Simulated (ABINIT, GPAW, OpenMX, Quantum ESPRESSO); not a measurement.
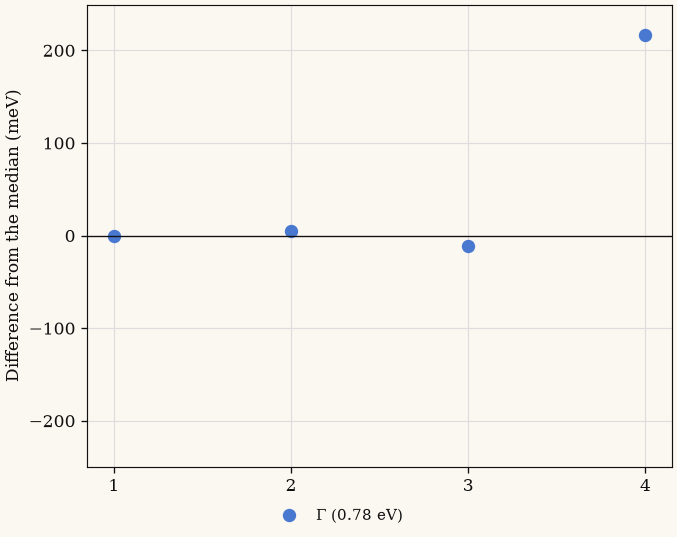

Lowest conduction level at Γ, counted from the valence-band top at Γ, for ZnCdSe2, space group P-4m2 (No. 115), 4 atoms in the cell; a = 4.150 Å, c = 5.962 Å (tetragonal axes). Four programs ran PBE (no spin polarisation, no spin-orbit coupling) on the same cell and 7×7×5 k mesh. The plot shows each result less the median of the plane-wave runs, which the legend gives.

**The programs are ABINIT, GPAW, OpenMX and Quantum ESPRESSO. Which number lies farthest out, and which program is it likely to be?**

Number 4, off by +217 meV at Γ; it is OpenMX (local basis). The numbers: 1 ABINIT; 2 GPAW; 3 Quantum ESPRESSO; 4 OpenMX.

The plane-wave programs (ABINIT, Quantum ESPRESSO and GPAW) agree within 17 meV at this point; their potentials differ as well, also in the shells treated as valence. OpenMX departs by +217 meV (at Γ).

```csv
program,kind,valence electrons,Γ (eV)
ABINIT,plane waves,36,0.780
GPAW,plane waves,36,0.785
Quantum ESPRESSO,plane waves,44,0.769
OpenMX,local basis,44,0.997
```

Settings. JTH PAW PBE v2.0, 599 eV cutoff, Fermi-Dirac smearing of 0.05 eV (ABINIT). GPAW PAW data sets (gpaw-data 1.2.1), 600 eV cutoff, Fermi-Dirac smearing of 0.05 eV (GPAW 26.7.0). SSSP 1.3 efficiency PBE, 816 eV cutoff, Fermi-Dirac smearing of 0.05 eV (Quantum ESPRESSO). OpenMX 2013 PBE set, Cd7.0-s3p2d2, Se7.0-s3p2d2, Zn6.0H-s3p2d2, grid cutoff 500 Ry, Fermi-Dirac smearing of 0.05 eV (OpenMX 3.8.5).

Spin-orbit coupling is left out, which matters for Se. LDA, GGA and most meta-GGA functionals understate gaps. The cell comes from a database of computed structures, and whether it is the stable form of this composition wasn't checked. OpenMX: the basis of atomic orbitals isn't converged, which shifts gaps and empty levels.

Wall time with 4 atoms in the input: PBE single point in Quantum ESPRESSO, 3.2 min on 2 threads, on Arm Neoverse V1 or Arm Neoverse V2. The times give a sense of scale. The hosts were shared, so the times are rough. The version of Quantum ESPRESSO was 7.5.
